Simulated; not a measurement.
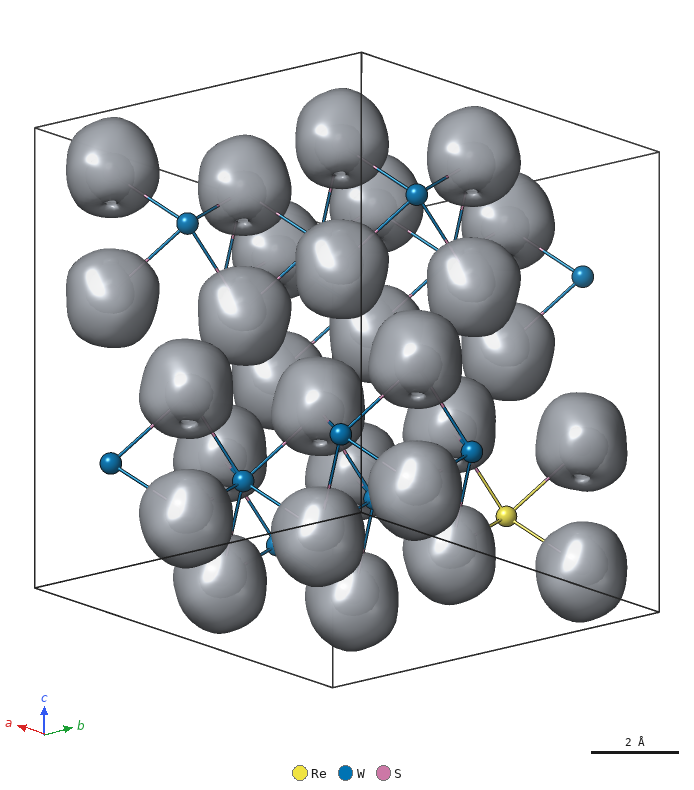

The picture shows: ReW$_{13}$S$_{28}$ (cell with a defect). Isosurface of the ELF at 0.7 (grey), seen at an oblique angle. Only the valence region is drawn (cores and ρ < 0.01 e/Å³ removed). Sticks mark near contacts.

Spin-polarised.

Level of theory: DFT PBE+D3(BJ), scalar-relativistic, plane waves, PAW.

**Identify the bonds, lone pairs and shells in this picture.**

The surface consists of 28 regions wrapped around S (the valence shell of each), counted in one cell of 42 atoms. Any copies at cell faces, edges or corners count once. Along the contacts the grid gives the following. Re–S (2.39 Å): the ELF peaks at about 0.85 in the valence shell of S, 0.8 Å from its nucleus, and is about 0.50 at the midpoint. W–S (2.41 Å): the ELF peaks at about 0.85 in the valence shell of S, 0.8 Å from its nucleus, and is about 0.50 at the midpoint.

**Does the calculation give a band gap?**

It has no gap at the Fermi level at this level of theory.

A run of the PBE+D3(BJ) relaxation behind this (42 atoms in its input) needed 3.6 min on 4 threads of Arm Neoverse V1, with a peak memory of 3.5 GiB. The host was shared, so the time is rough. The program was a development build.
